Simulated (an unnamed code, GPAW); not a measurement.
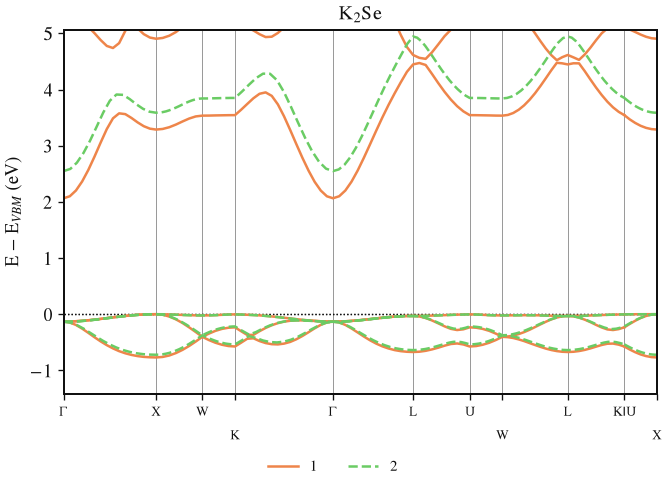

Band structures of antifluorite-type K2Se, space group Fm-3m (No. 225), 3 atoms in the primitive cell (cubic a = 7.676 Å), by two methods on the same cell. Each is counted from its own valence-band top.

**Which curve is which? The methods: r2SCAN (unnamed code), PBEsol (GPAW).**

1 is PBEsol (GPAW); 2 is r2SCAN (unnamed code). PBEsol (GPAW) gives a gap of 2.06 eV along the path and r2SCAN (unnamed code) gives a gap of 2.55 eV along the path.

Settings. PBEsol (GPAW): PAW data sets generated in the run's folder for this functional, no spin polarisation, no spin-orbit coupling, 6×6×6 k mesh, 600 eV cutoff, Fermi-Dirac smearing of 0.05 eV (GPAW 26.7.0). r2SCAN (unnamed code): unnamed-code PAW, no spin polarisation, no spin-orbit coupling, 6×6×6 k mesh, 500 eV cutoff, Fermi-Dirac smearing of 0.05 eV (unnamed code).

The two runs differ in program as well. Spin-orbit coupling is left out, which matters for Se. LDA, GGA and most meta-GGA functionals understate gaps. r2SCAN (unnamed code): the PAW data sets were made with another functional.

Wall time with 3 atoms in the input: r2SCAN band structure in the unnamed code, 16 s on 2 threads of Intel Xeon Platinum 8375C (Ice Lake). The times give a sense of scale. The hosts were shared, so the times are rough. The unnamed code was a development build.
